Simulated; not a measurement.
The structure in question:

```cif
data_structure
_symmetry_space_group_name_H-M 'P 1'
_symmetry_Int_Tables_number 1
_cell_length_a 6.3715
_cell_length_b 6.3715
_cell_length_c 3.2868
_cell_angle_alpha 90.000
_cell_angle_beta 90.000
_cell_angle_gamma 120.000
_cell_volume 115.55
loop_
_atom_site_label
_atom_site_type_symbol
_atom_site_fract_x
_atom_site_fract_y
_atom_site_fract_z
_atom_site_occupancy
La1 La 0.33333 0.66667 0.50000 1
La2 La 0.66667 0.33333 0.50000 1
O1 O 0.50000 0.50000 0.00000 1
O2 O 0.50000 0.00000 0.00000 1
O3 O 0.00000 0.50000 0.00000 1
```

### Interpret the file: composition, symmetry and coordination.

The formula is La2O3. Its lattice is primitive hexagonal, its space group P6/mmm (No. 191). One cell contains 2 La, 3 O, 5 atoms in all. The La atoms are each bonded to six O in a trigonal prismatic arrangement at 2.47 Å. O bonds to four La in a distorted square planar arrangement at 2.47 Å. The bonds build a three-dimensional framework.

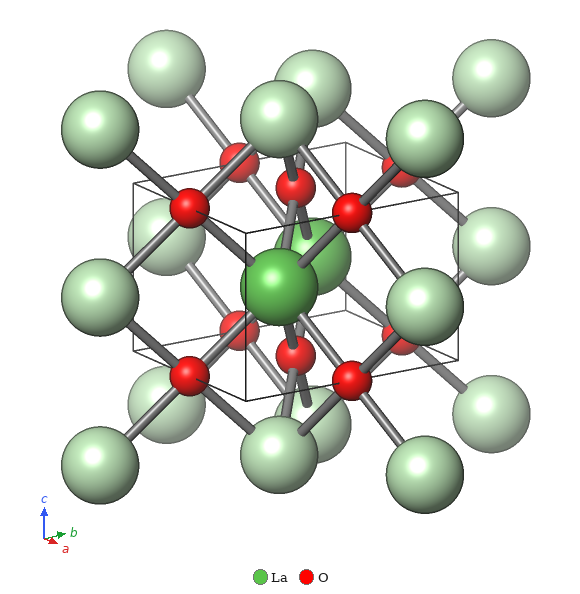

The structure above is drawn in ball-and-stick style and viewed slightly off an axis. Thin lines show the conventional unit cell, with boundary atoms drawn in all their periodic places. Bonds that leave the box are completed with the atoms at their other ends, in fainter colours. Colours: lanthanum green, oxygen red.

The cell started as a structure as deposited in the Crystallography Open Database. Atoms and cell were optimised with the program, DFT PBE, scalar-relativistic, plane waves, PAW.

Cost: the PBE cell relaxation behind this (5 atoms in its input) took 9.9 s of wall time on 8 threads of Arm Neoverse V1, with a peak memory of 0.55 GiB. Launch command: `dft run input.yaml --threads 8 --pin off --max-ram 14336MiB --backend cpu --events-out ev --progress --plain --runs-dir out`. The host was shared, so the time is rough. The program was a development build.
